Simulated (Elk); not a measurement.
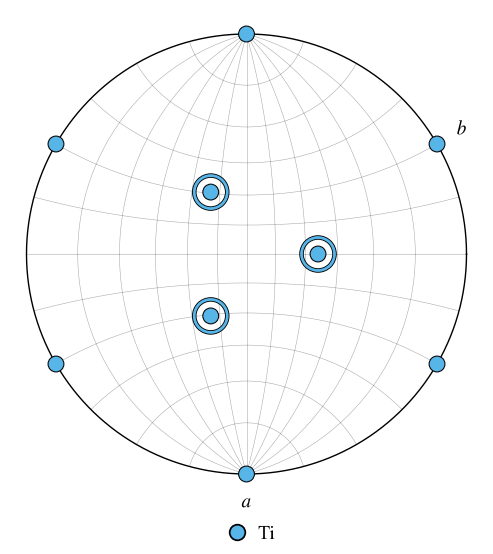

For Ti, a calculation's input that goes back to an entry of the Crystallography Open Database (an earlier step may have relaxed or displaced it): directions from one titanium atom at (1/3, 2/3, 1/4) to its bonded neighbours, in stereographic projection down c (filled: above the plane of the page or in it, open: below). Symmetry computed with spglib at a tolerance of 0.002 Å; standard conventional cell.

Neighbours are counted up to 3.24 Å for Ti.

```cif
data_structure
_symmetry_space_group_name_H-M 'P 1'
_symmetry_Int_Tables_number 1
_cell_length_a 2.9500
_cell_length_b 2.9500
_cell_length_c 4.6860
_cell_angle_alpha 90.000
_cell_angle_beta 90.000
_cell_angle_gamma 120.000
_cell_volume 35.32
loop_
_atom_site_label
_atom_site_type_symbol
_atom_site_fract_x
_atom_site_fract_y
_atom_site_fract_z
_atom_site_occupancy
Ti1 Ti 0.33333 0.66667 0.25000 1
Ti2 Ti 0.66667 0.33333 0.75000 1
```

Question: How many neighbours are there, and at what angles?

Answer: 12: 6 Ti at 2.90 Å, 6 Ti at 2.95 Å. Angles between bonds: 59° (12×), 60° (6×), 61° (6×), 90° (12×), 108° (3×), 120° (6×), 121° (12×), 146° (6×), 180° (3×).

Question: What is the site's symmetry in the crystal?

Answer: Point group -6m2 (D3h), order 12: one −6 axis, three twofold axes, four mirror planes. In P6_3/mmc, No. 194 this is Wyckoff position 2c.

The calculation behind this (2 atoms in its input) took 46 s of wall time on one thread (processor not recorded).
